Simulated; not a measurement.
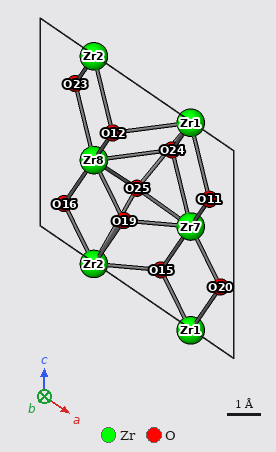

This is the input geometry for a relaxation of a defect cell of composition Zr$_{8}$O$_{17}$. Style: ball-and-stick. Shown: the cell of the calculation (origin shifted), along the b axis.

Case: O interstitial, charge +0, atoms relaxed.

The calculation used an electronic-structure code, DFT PBE, scalar-relativistic, plane waves, PAW.

The input:
```yaml
crystal:
  lattice:
    - [0.0, -7.2420009861, 0.0]
    - [-7.2420009861, 0.0, 0.0]
    - [3.6210004931, 3.6210004931, -5.2824378565]
  atoms:
    - { symbol: Zr, position: [1.0, 0.5, 1.0] }
    - { symbol: Zr, position: [0.5, 0.5, 1.0] }
    - { symbol: Zr, position: [1.0, 1.0, 1.0] }
    - { symbol: Zr, position: [0.5, 1.0, 1.0] }
    - { symbol: Zr, position: [0.0, 0.0, 0.5] }
    - { symbol: Zr, position: [0.5, 0.0, 0.5] }
    - { symbol: Zr, position: [0.0, 0.5, 0.5] }
    - { symbol: Zr, position: [0.5, 0.5, 0.5] }
    - { symbol: O, position: [0.0964053074, 0.8464053074, 0.6928106148] }
    - { symbol: O, position: [0.5964053074, 0.8464053074, 0.6928106148] }
    - { symbol: O, position: [0.0964053074, 0.3464053074, 0.6928106148] }
    - { symbol: O, position: [0.5964053074, 0.3464053074, 0.6928106148] }
    - { symbol: O, position: [0.8464053074, 0.0964053074, 0.1928106148] }
    - { symbol: O, position: [0.3464053074, 0.0964053074, 0.1928106148] }
    - { symbol: O, position: [0.8464053074, 0.5964053074, 0.1928106148] }
    - { symbol: O, position: [0.3464053074, 0.5964053074, 0.1928106148] }
    - { symbol: O, position: [0.6535946926, 0.9035946926, 0.3071893852] }
    - { symbol: O, position: [0.1535946926, 0.9035946926, 0.3071893852] }
    - { symbol: O, position: [0.6535946926, 0.4035946926, 0.3071893852] }
    - { symbol: O, position: [0.1535946926, 0.4035946926, 0.3071893852] }
    - { symbol: O, position: [0.4035946926, 0.1535946926, 0.8071893852] }
    - { symbol: O, position: [0.9035946926, 0.1535946926, 0.8071893852] }
    - { symbol: O, position: [0.4035946926, 0.6535946926, 0.8071893852] }
    - { symbol: O, position: [0.9035946926, 0.6535946926, 0.8071893852] }
    - { symbol: O, position: [0.7222990479, 0.7391203402, 0.5067369097] }
basis:
  ecutwfc: 420
  xc_grid: 2
kpoints:
  mp_grid: { grid: [2, 2, 2], shift: [0.0, 0.0, 0.0] }
hamiltonian:
  xc: pbe
scf:
  occupations: { method: gaussian, width: 0.02 }
output:
  forces: true
  stress: false
  eigenvalues: true
relax:
  adjacent_minimum: "off"
  f_tol: 0.02
  max_steps: 60
```

Launched with:
```bash
dft run input.yaml --threads 4 --pin off --max-ram 8192MiB --backend cpu --events-out ev --progress --plain --runs-dir out
```

**Predict the outcome.**

After 17 accepted moves (19 points after the start) the energy has fallen by 3.770 eV per cell of the calculation. Largest force component: 2.9 eV/Å at the start, 0.0053 eV/Å at the end. The line search rejected the trial step at point 9 of the run, counted from 0. 1 step only repeated the SCF at the same geometry. The largest move is that of O25, 1.43 Å along [−2 1 2]. Largest moves by element: O 1.43 Å, Zr 0.46 Å. The lattice vectors keep their values. Among the contacts that change: Zr7–O25 2.657 → 4.118 Å, Zr3–O10 2.431 → 3.698 Å, Zr6–O21 2.431 → 3.519 Å, Zr8–O16 2.431 → 3.463 Å. Near contacts open: Zr1–O18 (2.43 → 3.38 Å), Zr2–O11 (2.43 → 3.31 Å), Zr2–O25 (2.69 → 3.59 Å), Zr3–O10 (2.43 → 3.70 Å). Among the angles between lasting bonds that change: Zr6–O25–Zr8 97.5° → 142.1°, Zr4–O10–Zr6 109.1° → 140.3°, Zr2–O21–Zr5 109.1° → 131.2°.

The end point in the same view:

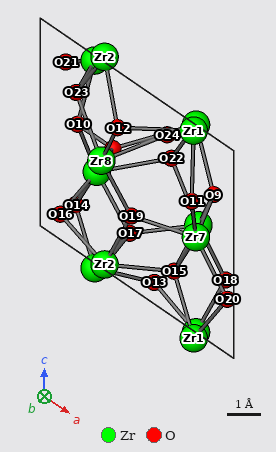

Limits of the set-up: the periodic images lie only 7.2 Å apart, so the values are limited by the cell's size.

A run of the PBE relaxation behind this (25 atoms in its input) needed 1.8 min (wall time) on 4 threads of Arm Neoverse V1, with a peak memory of 1.1 GiB. The host was shared with other jobs. The program was a development build.
